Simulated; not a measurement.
**SrTiO$_{3}$: single-point calculation (part 2 of 2)**

SrTiO$_{3}$ (slab, 30 atoms in the cell); DFT PBEsol, scalar-relativistic, plane waves, PAW, no spin polarisation; cutoff 420 eV, 5×5×1 k-mesh, Gaussian smearing of 0.05 eV. The structure derives from an entry of the Crystallography Open Database. It belongs to a series of runs on one base structure; here: (1 1 0) slab cut from the bulk.

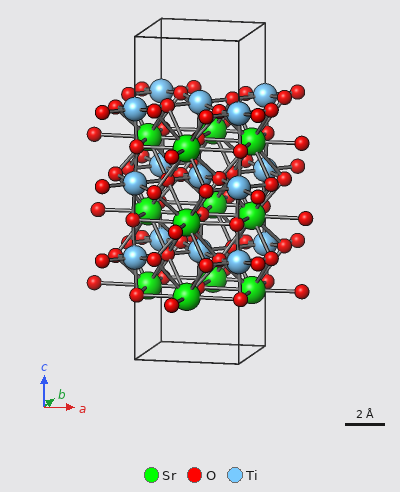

Fig. 1: The structure (ball-and-stick view of the cell of the calculation, with the vacuum cut short, seen slightly off an axis; bonded neighbours outside the cell are drawn too). An atom can appear more than once, as a periodic image.

## Output, continued
```
SCF iter   1: F=—  HF=-45938.502566 eV  |F-HF|=—  |Δ(HF+E_count)|=         —  Δρ=1.12e-2  dr2=8.10e-1  ethr=1.77e-3  p=-0.459 e·Å  D=-1.10e-1 V/Å  ΔV_dip=2.74 eV  dr2_dipole=1.61e-3  V_vac-E_F(+/−)=4.31/1.57 eV  ⟨swp⟩=8.8  Hψ=7305  notcnv=0  defer=44
efield: sawtooth ramp at fractional position 0.9800 (placed from the atoms, in the widest stretch of the axis that holds none; the zero of the levels goes with the place), width 0.0400; the density the first Hamiltonian is built on has a dipole p = -0.459 e·Å; the dipole correction subtracts the counter field D = -1.10e-1 V/Å, which shifts the + side's vacuum level by +2.74 eV against the − side's; the planar-averaged density in the ramp window peaks in size at 3.7e-5 e/Å³
preconditioner: auto → Resta (q_TF=auto, 2.254 Å⁻¹)  ε∞=3.5  [insulator: Δε(μ)=0.676 eV  Ē_g=11.444 eV  σ=0.050 eV  W_gap=1.00  n_scr=128 (ndim 8)  ℏωp=18.1 eV  f_vac=0.494  D(μ)=0.00/eV (n_scr^D=0)  ε∞_Penn≈3.5  vacuum switching on, ρ_ref=9.5e-3 e/Å³]
SCF iter   2: F=—  HF=-45938.396503 eV  |F-HF|=—  |Δ(HF+E_count)|=   1.06e-1  Δρ=6.85e-3  dr2=3.62e-1  ethr=3.37e-4  p=-0.460 e·Å  D=-1.10e-1 V/Å  ΔV_dip=2.75 eV  dr2_dipole=1.22e-3  V_vac-E_F(+/−)=4.38/1.63 eV  ⟨swp⟩=2.9  Hψ=2436  notcnv=0  defer=220
SCF iter   3: F=—  HF=-45938.333546 eV  |F-HF|=—  |Δ(HF+E_count)|=   6.30e-2  Δρ=1.46e-3  dr2=1.71e-2  ethr=1.51e-4  p=-0.459 e·Å  D=-1.10e-1 V/Å  ΔV_dip=2.74 eV  dr2_dipole=1.96e-5  V_vac-E_F(+/−)=4.32/1.58 eV  ⟨swp⟩=3.1  Hψ=1814  notcnv=0  defer=220
SCF iter   4: F=—  HF=-45938.332362 eV  |F-HF|=—  |Δ(HF+E_count)|=   1.18e-3  Δρ=7.42e-4  dr2=4.65e-3  ethr=7.13e-6  p=-0.471 e·Å  D=-1.13e-1 V/Å  ΔV_dip=2.81 eV  dr2_dipole=9.41e-6  V_vac-E_F(+/−)=4.34/1.52 eV  ⟨swp⟩=2.1  Hψ=1973  notcnv=0  defer=220
SCF iter   5: F=—  HF=-45938.332207 eV  |F-HF|=—  |Δ(HF+E_count)|=   1.55e-4  Δρ=3.60e-4  dr2=9.84e-4  ethr=1.94e-6  p=-0.474 e·Å  D=-1.14e-1 V/Å  ΔV_dip=2.83 eV  dr2_dipole=1.39e-7  V_vac-E_F(+/−)=4.31/1.48 eV  ⟨swp⟩=2.1  Hψ=1769  notcnv=0  defer=220
SCF iter   6: F=—  HF=-45938.332332 eV  |F-HF|=—  |Δ(HF+E_count)|=   1.25e-4  Δρ=9.63e-5  dr2=8.76e-5  ethr=4.10e-7  p=-0.477 e·Å  D=-1.15e-1 V/Å  ΔV_dip=2.85 eV  dr2_dipole=5.61e-6  V_vac-E_F(+/−)=4.30/1.45 eV  ⟨swp⟩=2.3  Hψ=1834  notcnv=0  defer=220
SCF iter   7: F=—  HF=-45938.331861 eV  |F-HF|=—  |Δ(HF+E_count)|=   4.71e-4  Δρ=4.72e-5  dr2=2.22e-5  ethr=3.65e-8  p=-0.479 e·Å  D=-1.15e-1 V/Å  ΔV_dip=2.86 eV  dr2_dipole=4.01e-9  V_vac-E_F(+/−)=4.30/1.44 eV  ⟨swp⟩=2.0  Hψ=2101  notcnv=0  defer=220
SCF iter   8: F=—  HF=-45938.331870 eV  |F-HF|=—  |Δ(HF+E_count)|=   8.87e-6  Δρ=2.88e-5  dr2=7.20e-6  ethr=9.26e-9  p=-0.480 e·Å  D=-1.15e-1 V/Å  ΔV_dip=2.87 eV  dr2_dipole=1.85e-7  V_vac-E_F(+/−)=4.30/1.43 eV  ⟨swp⟩=2.0  Hψ=1847  notcnv=0  defer=220
SCF iter   9: F=—  HF=-45938.331872 eV  |F-HF|=—  |Δ(HF+E_count)|=   2.49e-6  Δρ=9.97e-6  dr2=9.30e-7  ethr=3.00e-9  p=-0.480 e·Å  D=-1.15e-1 V/Å  ΔV_dip=2.87 eV  dr2_dipole=2.15e-8  V_vac-E_F(+/−)=4.30/1.43 eV  ⟨swp⟩=2.4  Hψ=1841  notcnv=0  defer=220
SCF iter  10: F=—  HF=-45938.331873 eV  |F-HF|=—  |Δ(HF+E_count)|=   4.47e-7  Δρ=4.73e-6  dr2=1.68e-7  ethr=3.87e-10  p=-0.480 e·Å  D=-1.15e-1 V/Å  ΔV_dip=2.87 eV  dr2_dipole=7.65e-10  V_vac-E_F(+/−)=4.30/1.43 eV  ⟨swp⟩=3.0  Hψ=1949  notcnv=0  defer=220
SCF iter  11: F=-45938.331873 eV  HF=-45938.331873 eV  |F-HF|=1.66e-8  |Δ(HF+E_count)|=   3.24e-8  Δρ=2.71e-6  dr2=5.22e-8  ethr=4.17e-11  p=-0.480 e·Å  D=-1.15e-1 V/Å  ΔV_dip=2.87 eV  dr2_dipole=9.74e-12  V_vac-E_F(+/−)=4.30/1.43 eV  ⟨swp⟩=22.7  Hψ=14289  notcnv=0
SCF 1 converged in 11 iterations: F = -45938.331873 eV  dr2 = 5.22e-8
  greatest PAW one-centre occupation: 0.999 electrons in one spin orbital (limit 2), on the Ti atom at site 5 (counted from 0), in its partial waves of l = 0
WARN: The output density's exchange-correlation potential varies sharply where the density is thin. Do not read a vacuum level from v_tot or v_xc, or from such a field of the output density. On a cell that repeats whose density bears no net charge and no dipole along the vacuum's axis use v_es (v_loc + v_h of the components); under efield.dipole_correction with no amplitude use v_es + v_field, which holds any external_charges[].barrier, or the levels of the report's work_function block, which leave it out; under a non-zero efield.amplitude the vacuum is tilted and has no level; on a cell that repeats and bears such a dipole with no correction it is tilted too, and efield.dipole_correction with no amplitude gives each side of its ramp a level where efield: is served; in a cell that repeats whose density bears a net charge (total_charge, or a fill off its count) it is curved and has none; of a slab under crystal.periodic whose density bears no net charge use v_es, which has a level on each side, short of where the two are joined; of another it falls or rises all the way out and has none; of a slab beside external_charges read slab_vacuum_level instead, which it has where they leave it neutral. The grid or the basis barely resolves most such structure, and the values can differ between equally converged runs; as a rule a tighter scf.convergence.dr2_threshold does not remove it. Where the density itself ripples (under the LDA too) a higher basis.ecutwfc lessens it. The files hold the spikes' plane waves up to the density's cutoff. Files: v_tot_of_output_density and the like, and their columns of v_z.tsv (output.write_potential); v_xc_of_output_density and the like, and their columns of v_comp_z.tsv (output.write_potential_components). Measured: with its Gaussian average of σ = 0.25 Å subtracted twice, the exchange-correlation potential is over 0.1 eV at 529 of the grid points where the equally averaged density (valence and model cores) is under 1e-3 e/Å³, and 0.280 eV at the most among them, at an averaged density of 8.2e-7 e/Å³. The input density's (outcome.potential() and, of a run that writes arrays, v_tot and v_xc) is over 0.1 eV, so measured, at 37 points of its own thin density, 0.130 eV at the most. See output.write_potential in the manual, Limitations
SCF converged after 11 iterations
Free energy (F): -45938.331873 eV
Harris-Foulkes:  -45938.331873 eV  (|F-HF|=1.66e-8)
Internal energy: -45938.331873 eV  (E = F + TS)
E sigma→0 (E₀):  -45938.331873 eV
Fermi energy:    3.783874 eV
Dipole field:    D = -0.115196 V/Å  (p = -0.480091 e·Å, saw-weighted, corrected)
Work function:   Φ+ = 4.2966 eV   Φ− = 1.4292 eV
Levels:          The Fermi level and band energies are counted from a zero that moves with the ramp; work functions are not
--- Per-component energies (eV) ---
  E_band       = -3021.859357
  E_kinetic    = 6254.223157
  E_local      = -220069.821769  (includes V_loc(G=0)·N_el)
  E_nonlocal   = 2109.894588
  E_hartree    = 106984.854688
  E_xc         = -2937.310084
  E_vxc        = -3402.049422  (∫ρ·V_xc dr)
  E_paw        = -24725.142468  (= ΣΔE_a)
  E_vpaw       = -1886.593528  (= ΣTr[D̂ρ^β])
  E_aug_tail   = 0.044753  (compensation charges beyond the density's cutoff)
  E_efield     = 0.027652  (sawtooth field / dipole correction)
  E_vefield    = 2.775074  (∫n·V_field dr)
  E_ewald      = 86442.620036
  E_core_change = 2.277573  (= ΣΔE_core)
  E_smearing   = -0.000000  (= −TS)
  E_closure    = -0.000000  (closes the sum)
  Σ components = -45938.331873   (vs F -45938.331873, Δ=0.00e0)
--- Forces (eV/Å), atoms counted from 1 ---
  atom   1  Sr    -0.19890260    -0.19766184     1.41371840
  atom   2  Sr     0.19890260     0.19766184     1.41371840
  atom   3  O     -0.06127113     0.06165574    -0.68614624
  atom   4  O      0.06127113    -0.06165574    -0.68614624
  atom   5  O      0.00000000     0.00000000    -0.14314155
  atom   6  Ti    -0.12001368     0.12076703    -0.77884720
  atom   7  Ti     0.12001368    -0.12076703    -0.77884720
  atom   8  O      0.00000000     0.00000000    -0.07775156
  atom   9  O      0.00000000     0.00000000    -0.07775156
  atom  10  O      0.00000000     0.00000000    -0.01670784
  atom  11  Sr     0.00090153     0.00089591     0.11586499
  atom  12  Sr    -0.00090153    -0.00089591     0.11586499
  atom  13  O      0.01284900    -0.01292966     0.18648227
  atom  14  O     -0.01284900     0.01292966     0.18648227
  atom  15  O      0.00000000     0.00000000    -0.03243433
  atom  16  Ti    -0.03769380     0.03793041    -0.07354401
  atom  17  Ti     0.03769380    -0.03793041    -0.07354401
  atom  18  O      0.00000000     0.00000000    -0.06153768
  atom  19  O      0.00000000     0.00000000    -0.06153768
  atom  20  O      0.00000000     0.00000000    -0.07703536
  atom  21  Sr    -0.01137181    -0.01130087     0.72825385
  atom  22  Sr     0.01137181     0.01130087     0.72825385
  atom  23  O     -0.07780799     0.07829640     0.83557277
  atom  24  O      0.07780799    -0.07829640     0.83557277
  atom  25  O      0.00000000    -0.00000000     0.47712949
  atom  26  Ti    -0.60224450     0.60602489    -2.02553430
  atom  27  Ti     0.60224450    -0.60602489    -2.02553430
  atom  28  O      0.00000000    -0.00000000     0.25028269
  atom  29  O      0.00000000    -0.00000000     0.25028269
  atom  30  O      0.00000000    -0.00000000     0.13849770
  max |Σ_I F_I| component: 6.39e-5 eV/Å
--- Stress (GPa, compression-positive) ---
       -2.656456      -0.081872       0.000000
       -0.081872      -2.655432       0.000000
        0.000000       0.000000      -1.646129
  P = ⅓ Tr σ = -2.3193 GPa (-23.193 kbar)
--- Band table (eV; the first three rows and the last of 9) ---
  k-point 0: bands = ["-53.7508", "-53.7480", "-53.7099", "-53.7075", "-53.7070", "-53.7049", "-31.3441", "-31.3030", "-30.2611", "-30.2371", "-30.2154", "-30.1978", "-30.1966", "-30.1860", "-30.1850", "-30.1725", "-30.1271", "-30.1243", "-30.1148", "-30.1115", "-30.1107", "-30.0842", "-30.0333", "-30.0292", "-30.0273", "-30.0109", "-29.9669", "-29.9667", "-29.7481", "-29.7196", "-15.2944", "-15.0479", "-14.3400", "-14.2812", "-14.2427", "-14.2099", "-14.1581", "-14.0208", "-13.9893", "-13.9154", "-13.9025", "-13.8682", "-13.7392", "-13.5231", "-13.4770", "-13.4713", "-13.2826", "-13.2569", "-13.2166", "-13.1823", "-13.0208", "-12.9844", "-12.8960", "-12.8073", "-12.2570", "-12.1002", "-12.0792", "-12.0609", "-11.9342", "-11.8438", "-11.8140", "-11.8132", "-11.7783", "-11.6308", "-11.5217", "-11.3748", "-2.2778", "-2.2149", "-2.1907", "-1.9080", "-1.8208", "-1.7131", "-1.6854", "-1.6020", "-1.4643", "-1.2998", "-1.2913", "-1.2643", "-0.9410", "-0.9169", "-0.8798", "-0.8379", "-0.6016", "-0.5805", "-0.5214", "-0.4777", "-0.3673", "-0.2572", "-0.1302", "-0.1233", "0.0289", "0.0815", "0.3332", "0.3538", "0.4085", "0.4655", "0.7949", "0.8947", "0.9067", "0.9360", "0.9929", "1.1091", "1.1541", "1.1787", "1.2064", "1.5231", "1.6308", "1.6848", "1.6933", "1.6988", "1.7685", "1.9027", "1.9152", "2.1321", "2.1394", "2.1458", "2.2998", "2.5175", "2.5438", "3.3033", "4.2645", "4.3417", "4.3445", "4.5111", "4.5238", "4.7636", "5.1911", "5.2153", "5.8696", "5.8711", "5.9437", "6.0474", "6.2082", "6.2889", "6.4009", "6.4979", "6.6058", "6.6483", "6.6669", "6.7134", "6.7955", "6.8716", "6.8901", "6.9313", "7.1446", "7.2008", "7.2720", "7.3897", "7.5892", "7.7702"]
  k-point 1: bands = ["-53.7505", "-53.7483", "-53.7096", "-53.7073", "-53.7072", "-53.7052", "-31.3403", "-31.3071", "-30.2568", "-30.2379", "-30.2122", "-30.1979", "-30.1904", "-30.1810", "-30.1785", "-30.1734", "-30.1432", "-30.1324", "-30.1240", "-30.1191", "-30.1012", "-30.0852", "-30.0283", "-30.0241", "-30.0222", "-30.0070", "-29.9755", "-29.9730", "-29.7424", "-29.7201", "-15.2100", "-14.9952", "-14.5338", "-14.3287", "-14.3088", "-14.2300", "-14.1491", "-14.0481", "-13.9659", "-13.9435", "-13.8741", "-13.8657", "-13.7712", "-13.6886", "-13.6552", "-13.4514", "-13.3015", "-13.2852", "-13.1875", "-13.0804", "-13.0507", "-12.9233", "-12.7785", "-12.6928", "-12.1782", "-12.1009", "-12.0458", "-11.9715", "-11.9259", "-11.8402", "-11.7892", "-11.7512", "-11.6983", "-11.6225", "-11.5249", "-11.4047", "-2.1243", "-2.0278", "-1.9466", "-1.7408", "-1.6958", "-1.6527", "-1.5802", "-1.5614", "-1.3954", "-1.2704", "-1.2319", "-1.1231", "-1.0456", "-0.9080", "-0.8319", "-0.7632", "-0.7130", "-0.7028", "-0.6056", "-0.5920", "-0.5384", "-0.4604", "-0.3289", "-0.2058", "-0.0410", "-0.0249", "0.0896", "0.2259", "0.4844", "0.5583", "0.6812", "0.8158", "0.8911", "0.9698", "0.9929", "1.0485", "1.0870", "1.1863", "1.2094", "1.2413", "1.4865", "1.5016", "1.5533", "1.6618", "1.7031", "1.7103", "1.7823", "1.9369", "1.9695", "2.0634", "2.1120", "2.1422", "2.3873", "3.1377", "4.4895", "4.6478", "4.6800", "4.7280", "4.7388", "5.1708", "5.2597", "5.2827", "5.8818", "5.8923", "6.0512", "6.0697", "6.1356", "6.2149", "6.2958", "6.3605", "6.4762", "6.5445", "6.5974", "6.6095", "6.6888", "6.8321", "7.0239", "7.2001", "7.2905", "7.3012", "7.5121", "7.5759", "7.7613", "7.9383"]
  k-point 2: bands = ["-53.7498", "-53.7490", "-53.7089", "-53.7080", "-53.7066", "-53.7058", "-31.3302", "-31.3176", "-30.2481", "-30.2411", "-30.2040", "-30.1987", "-30.1770", "-30.1728", "-30.1668", "-30.1639", "-30.1602", "-30.1504", "-30.1424", "-30.1376", "-30.0951", "-30.0886", "-30.0152", "-30.0112", "-30.0088", "-30.0045", "-29.9952", "-29.9890", "-29.7313", "-29.7231", "-15.0163", "-14.8398", "-14.8023", "-14.5760", "-14.2597", "-14.2090", "-14.1571", "-14.1164", "-14.0561", "-13.9497", "-13.9304", "-13.9203", "-13.8770", "-13.8485", "-13.6457", "-13.3956", "-13.3510", "-13.2980", "-13.1756", "-13.1691", "-13.0149", "-12.9596", "-12.5524", "-12.4879", "-12.1129", "-12.0581", "-11.9992", "-11.8996", "-11.8388", "-11.8196", "-11.7667", "-11.6533", "-11.6236", "-11.5390", "-11.5023", "-11.4743", "-1.8393", "-1.7878", "-1.7221", "-1.5250", "-1.4845", "-1.4127", "-1.3087", "-1.2175", "-1.2148", "-1.2075", "-1.1325", "-1.0610", "-1.0120", "-0.9380", "-0.8484", "-0.7996", "-0.7624", "-0.7461", "-0.7091", "-0.6813", "-0.5563", "-0.5385", "-0.4811", "-0.3011", "-0.2547", "-0.1726", "-0.0527", "0.0069", "0.0472", "0.1613", "0.2277", "0.3356", "0.6311", "0.6592", "0.6918", "0.8549", "1.0806", "1.1927", "1.2333", "1.2615", "1.3806", "1.4031", "1.4285", "1.5216", "1.5913", "1.5987", "1.6564", "1.6912", "1.7524", "1.8169", "1.8536", "2.0182", "2.3626", "2.7840", "4.9435", "5.0995", "5.2394", "5.3539", "5.4443", "5.5342", "5.5537", "5.5925", "5.7301", "5.7697", "5.8833", "5.9610", "5.9980", "6.0067", "6.0329", "6.0720", "6.1349", "6.2124", "6.3208", "6.4209", "6.5528", "6.6267", "6.8164", "7.5908", "7.7059", "7.9472", "8.1093", "8.2819", "8.3314", "8.3382"]
  k-point 8: bands = ["-53.7495", "-53.7493", "-53.7085", "-53.7084", "-53.7063", "-53.7062", "-31.3259", "-31.3226", "-30.2421", "-30.2410", "-30.2371", "-30.2335", "-30.1940", "-30.1882", "-30.1767", "-30.1752", "-30.1286", "-30.1241", "-30.1152", "-30.1118", "-30.0899", "-30.0877", "-30.0420", "-30.0393", "-30.0084", "-30.0050", "-29.9709", "-29.9641", "-29.7233", "-29.7212", "-15.1334", "-15.1213", "-14.8290", "-14.8023", "-14.3516", "-14.2904", "-14.2318", "-14.2187", "-14.0424", "-13.9851", "-13.9006", "-13.8752", "-13.8650", "-13.8498", "-13.5525", "-13.4646", "-13.2841", "-13.1776", "-13.1569", "-13.1059", "-13.0245", "-12.9561", "-12.2992", "-12.2299", "-12.0549", "-12.0463", "-11.9441", "-11.8798", "-11.7584", "-11.7355", "-11.6784", "-11.5847", "-11.5167", "-11.4752", "-11.4043", "-11.3155", "-2.1180", "-2.0405", "-2.0361", "-2.0254", "-1.9456", "-1.8703", "-1.6298", "-1.5935", "-1.4070", "-1.3737", "-1.3501", "-1.1889", "-0.8571", "-0.8352", "-0.8091", "-0.6454", "-0.6265", "-0.5660", "-0.5221", "-0.4811", "-0.4220", "-0.3291", "-0.2512", "-0.2235", "-0.1362", "-0.1142", "0.0728", "0.0753", "0.2630", "0.2853", "0.5585", "0.6310", "0.6545", "0.7152", "0.8334", "0.8637", "0.8767", "0.9244", "0.9682", "1.0078", "1.1255", "1.2364", "1.3715", "1.3821", "1.4182", "1.4972", "1.5419", "1.6317", "1.6637", "1.6638", "1.7768", "1.9248", "2.1039", "2.1829", "4.5891", "4.8050", "5.2438", "5.3741", "5.6392", "5.8765", "5.9235", "5.9428", "5.9974", "6.0454", "6.0733", "6.1477", "6.1772", "6.2100", "6.2372", "6.2844", "6.3087", "6.4018", "6.5382", "6.5552", "6.6195", "6.6304", "6.6447", "7.0665", "7.3999", "7.5757", "7.7179", "7.7451", "8.0623", "8.3260"]
```

## Summary

- outcome: converged
- electrons treated: 240
- free energy: −45938.3319 eV
- vacuum level above the Fermi level, top face: 4.30 eV
- vacuum level above the Fermi level, bottom face: 1.43 eV
- Fermi energy: 3.784 eV
- gap on the k-point mesh: 0.96 eV
- vacuum level above the Fermi level (upper face): 4.30 eV
- largest force (length of the vector): 2.198 eV/Å
- hardware: 4 threads of Arm Neoverse V2, 24 GiB of memory available, shared host
- wall time: 69 s (CPU time 4.5 min)
- peak memory: 2.6 GiB

## Remarks

Warnings of the run: the exchange-correlation potential is rough where the density is thin.
